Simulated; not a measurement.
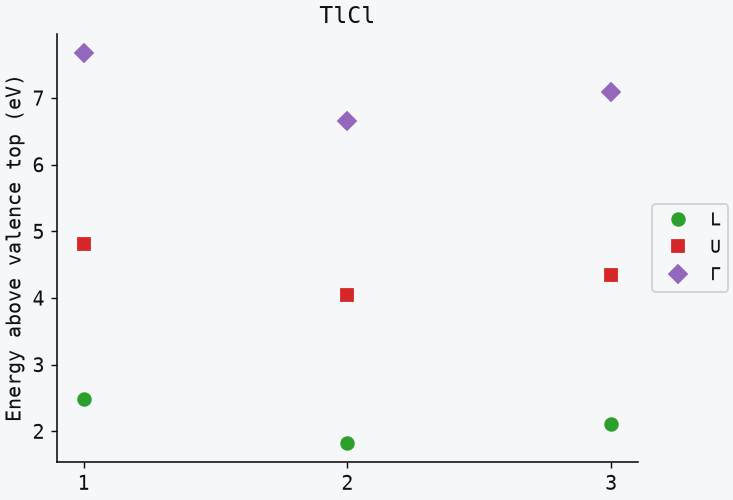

Lowest conduction level at each named k point, counted from the valence-band top at L, by several methods on one cell of TlCl, space group I4/mmm (No. 139), 2 atoms in the primitive cell, relaxed with r2SCAN+rVV10, then under −4.84 % biaxial xy strain; a = 4.280 Å, c = 6.360 Å (tetragonal axes). All runs are without spin-orbit coupling and carry no moments. Points keep the names that they have in the unstrained cell. The names follow the standardised cell of this lattice; in reduced coordinates of the cell that was run, L is (0.5, 0.5, 0.5) and U is (0.625, 0.25, 0.625). The cell is at 5 GPa in PBE.

### Which column is which method? They are PBE, HSE06 and r2SCAN.

1 is HSE06; 2 is PBE; 3 is r2SCAN.

```
method  program  L (eV)  U (eV)  Γ (eV)
   PBE  unnamed    1.83    4.04    6.65
r2SCAN  unnamed    2.11    4.35    7.09
 HSE06  unnamed    2.49    4.81    7.67
```

### Does HSE06 shift these levels rigidly from PBE?

The shifts are +0.66 eV at L, +0.77 eV at U and +1.02 eV at Γ, and at points that aren't plotted +0.85 eV (X), +0.78 eV (K) and +0.82 eV (W): over the named points that both runs hold, a spread of 0.36 eV on a mean of 0.82 eV, so one shift doesn't describe them.

Settings. PBE: built-in PAW set, 8×8×8 k mesh, 420 eV cutoff, Fermi-Dirac smearing of 0.02 eV. r2SCAN: built-in PAW set, 8×8×8 k mesh, 500 eV cutoff, fixed occupations. HSE06: built-in PAW set, 6×6×6 k mesh, 420 eV cutoff, fixed occupations.

These are three of the 4 methods that were run on this cell. Spin-orbit coupling is left out, which matters for Tl. The usual form of TlCl is CsCl-type. r2SCAN and HSE06: the PAW data sets were made with another functional. The names follow the standardised cell of this lattice; in reduced coordinates of the cell that was run, X is (0.5, 0, 0.5), K is (0.375, 0.375, 0.75) and W is (0.5, 0.25, 0.75).

Wall time of the runs with 2 atoms in the input: PBE single point, 1.2 s; r2SCAN single point, 3.1 s; HSE06 single point, 45 s. They ran on 4 threads of AMD EPYC 7B13 (Zen 3). Launch command: `dft run input.yaml --threads 4 --pin off --max-ram 4608MiB --backend cpu --events-out ev --progress --plain --runs-dir out`. Each time covers all that its run computed. The hosts were shared, so the times are rough. The program was a development build.
